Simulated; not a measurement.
## Electronic structure of CsSnF3 in real space

Input

```
crystal:
  lattice:
    - [4.7156188108, 0.0, 0.0]
    - [0.0, 4.7156188108, 0.0]
    - [0.0, 0.0, 4.7156188108]
  atoms:
    - { symbol: Cs, position: [0.5, 0.5, 0.5] }
    - { symbol: Sn, position: [0.0, 0.0, 0.0] }
    - { symbol: F, position: [0.0, 0.0, 0.5] }
    - { symbol: F, position: [0.0, 0.5, 0.0] }
    - { symbol: F, position: [0.5, 0.0, 0.0] }
basis:
  ecutwfc: 420
kpoints:
  mp_grid: { grid: [6, 6, 6] }
hamiltonian:
  xc: pbesol
scf:
  occupations: { method: gaussian, width: 0.02 }
output:
  forces: true
  stress: true
  eigenvalues: true
  write_density: true
  write_potential: true
  elf: true
  volumetric_format: npy
relax:
  adjacent_minimum: "off"
  f_tol: 0.01
  max_steps: 60
  cell: { stress_tol: 0.1 }
```

Run with:

```sh
dft run input.yaml --threads 1 --pin off --max-ram 2560MiB --backend cpu --events-out ev --progress --plain --runs-dir out
```

Below, planes, directions and counts refer to the conventional cell (a = 4.72 Å, b = 4.72 Å, c = 4.72 Å, α = 90.00°, β = 90.00°, γ = 90.00°).

The fields are those of the relaxed geometry.

Space group Pm-3m; a cell that goes back to a database of computed crystals (as listed there, or changed since), not necessarily the ambient phase.

Method: DFT PBEsol, scalar-relativistic, plane waves, PAW.

The density is the valence pseudo-density of a PAW calculation; it isn't the true density close to the nuclei.

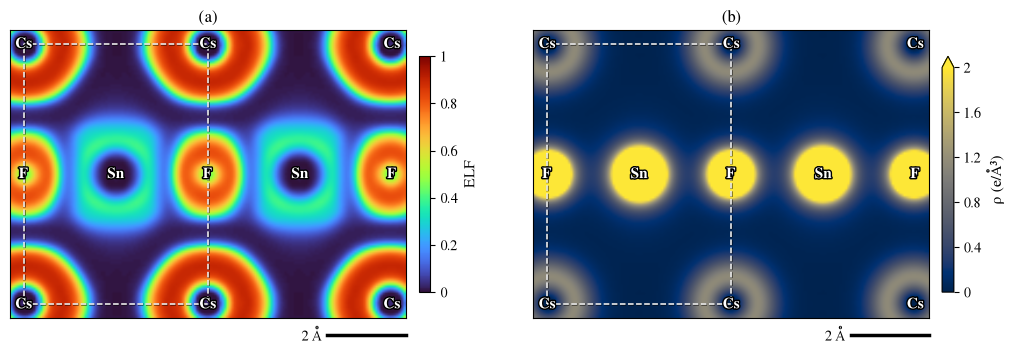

Figure 1. (a) electron localisation function; (b) valence electron density on the (011̄) plane of the conventional cell.

Describe what can be read from this map.

Answer.
- Atoms in the plane: Cs, Sn and F.
- Sn–F (2.36 Å): ρ is about 0.34 e/Å³ halfway; the ELF is about 0.15 at the midpoint; no localised pair shows between them.
- Cs–F (3.33 Å): ρ at the midpoint is about 0.07 e/Å³, with its minimum of 0.05 e/Å³ about 1.8 Å from Cs; the ELF is about 0.05 at the midpoint: an ionic contact with no shared pair.
- Between the atoms the lowest density in this plane is 0.007 e/Å³.
- The features right at Cs lie inside the PAW spheres, where the map follows smoothed inner orbitals and isn't to be read closely.

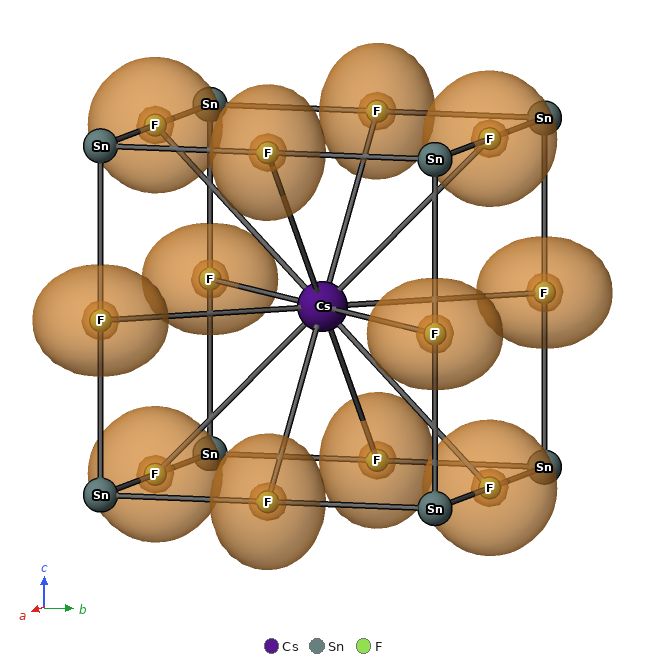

Figure 2. Isosurface of the ELF at 0.65 (orange), seen slightly off an axis. Only the valence region is drawn (cores and ρ < 0.01 e/Å³ removed). Sticks mark near contacts.

Identify the bonds, lone pairs and shells in this picture.

Answer. The surface consists of three regions wrapped around F (the valence shell of each), counted in one cell of 5 atoms. Regions shared between cells count once.

Does the calculation make it a metal, or give it a gap?

Answer. It is gapped, with a Kohn–Sham gap of 1.4 eV at the computed k-points, an upper bound to the gap of this method.

The PBEsol cell relaxation behind this (5 atoms in its input) took 6.3 s of wall time on one thread of Intel Xeon Platinum 8488C (Sapphire Rapids), with a peak memory of 0.46 GiB. The host was shared with other jobs. The program was a development build.
